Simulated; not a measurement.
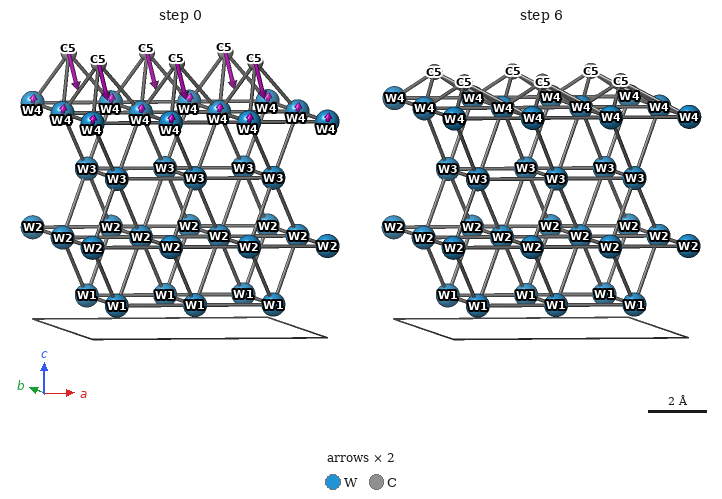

The structure of a slab of composition W₄C (cut from the Im-3m phase) before (left) and after (right) a constrained relaxation, at one scale. The purple arrows give the displacements, magnified 2 times.

A ball-and-stick model of the 3 × 2 repeat of the cell, outlined in the plane, without the vacuum, seen slightly off an axis.

Case: C put at a hollow W-W-W site. The slab is the (1 1 0) face of W with C on it. 2 atoms are held fixed.

Computed with DFT PBEsol, scalar-relativistic, plane waves, PAW.

Input
```yaml
crystal:
  lattice:
    - [2.7317561333, 0.0, 0.0]
    - [-0.9105853778, 2.5755243819, 0.0]
    - [0.0, 0.0, 25.6914086283]
  atoms:
    - { symbol: W, position: [0.5, 0.5, 0.330849901] }
    - { symbol: W, position: [0.0, 0.0, 0.4176676218] }
    - { symbol: W, position: [0.5, 0.5, 0.5045572484] }
    - { symbol: W, position: [0.0, 0.0, 0.5882011995] }
    - { symbol: C, position: [0.3333333333, 0.6666666667, 0.6605989425] }
basis:
  ecutwfc: 420
kpoints:
  mp_grid: { grid: [11, 11, 1] }
hamiltonian:
  xc: pbesol
scf:
  occupations: { method: gaussian, width: 0.1 }
output:
  forces: true
  eigenvalues: true
  write_density: true
  write_potential: true
  elf: true
  volumetric_format: npy
relax:
  adjacent_minimum: "off"
  f_tol: 0.03
  max_steps: 70
  constraints: [{ sites: [0, 1] }]
efield:
  axis: 3
  dipole_correction: true
  ramp_width: 0.04
```

Command:
```bash
dft run input.yaml --threads 1 --pin off --max-ram 2560MiB --backend cpu --events-out ev --progress --plain --runs-dir out
```

> Describe what moved and what it gained.

The largest move is that of C5, 0.67 Å at 16° to the normal (−c side). By element the largest moves are C 0.67 Å, W 0.17 Å. The cell stays as it was. Near-neighbour distances that change, for instance: W4–C5 2.549 → 1.980 Å, W4–C5 (another image) 3.508 → 3.006 Å, W4–C5 (another image) 2.381 → 1.945 Å, W3–W4 2.666 → 2.813 Å. Among the angles between lasting bonds that change: W4–C5–W4 76.4° → 105.6°, W4–C5–W4 67.2° → 88.2°. Over 5 accepted moves (6 points after the start) the energy falls by 2.004 eV per cell of the calculation. The largest force component left free by the constraints goes from 3.1 to 0.027 eV/Å. The line search rejected the trial step at point 5 of the run, counted from 0.

Limits of the set-up: the periodic images lie only 2.7 Å apart, so the values are limited by the cell's size.

Timing: the PBEsol relaxation behind this (5 atoms in its input) needed 3.8 min of wall time on one thread of Arm Neoverse V1, with a peak memory of 0.5 GiB. The host was shared with other jobs. The program was a development build.
